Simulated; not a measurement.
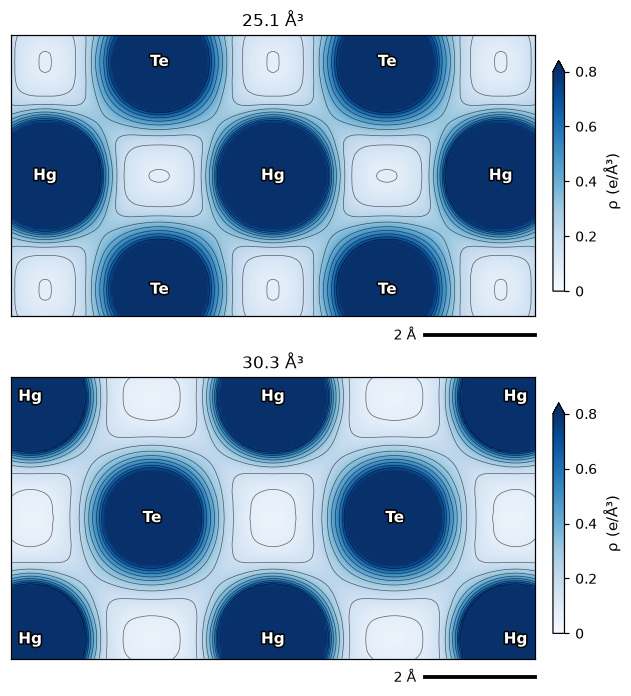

HgTe. The valence charge density (pseudo) of cells scaled evenly to different volumes (given per atom above each panel), on the (101) plane of each (indices in the axes of the cell below), at one length scale and on one colour scale.

Computed with DFT PBE+D3(BJ), scalar-relativistic, plane waves, PAW.

The largest cell:

```
Hg Te
1.0
     0.00000    3.11732    3.11732
     3.11732    0.00000    3.11732
     3.11732    3.11732    0.00000
Hg Te
1 1
Cartesian
  0.0000 0.0000 0.0000
  3.1173 3.1173 3.1173
```

| volume (Å³/atom) | Hg–Te contact in the plane (Å) | ρ at its midpoint (e/Å³) | pressure (GPa) | 
| --- | --- | --- | --- |
| 25.06 | 2.926 | 0.308 | 6.7 | 
| 27.54 | 3.020 | ? | ? | 
| 30.29 | 3.117 | 0.224 | −4.1 | 

### Estimate the missing row, and compare with the calculation.

Over the known rows ln ρ falls by 1.67 per Å of Hg–Te distance (the line through the two), which gives 0.263 e/Å³ at 3.020 Å; the calculation gives 0.263 e/Å³. For the pressure, a straight line in volume between the neighbouring rows gives 1.6 GPa; the calculation gives 0.0, lower because pressure rises ever faster on compression.

Timing: 3 timed runs behind this (PBE+D3(BJ) single point; inputs of 2 atoms) took 3.5 to 17 s of wall time each, on one thread of Intel Xeon 6975P-C (Granite Rapids). Launch command: `dft run input.yaml --threads 1 --pin off --max-ram 2560MiB --backend cpu --events-out ev --progress --plain --runs-dir out`. The hosts were shared with other jobs. The program was a development build.
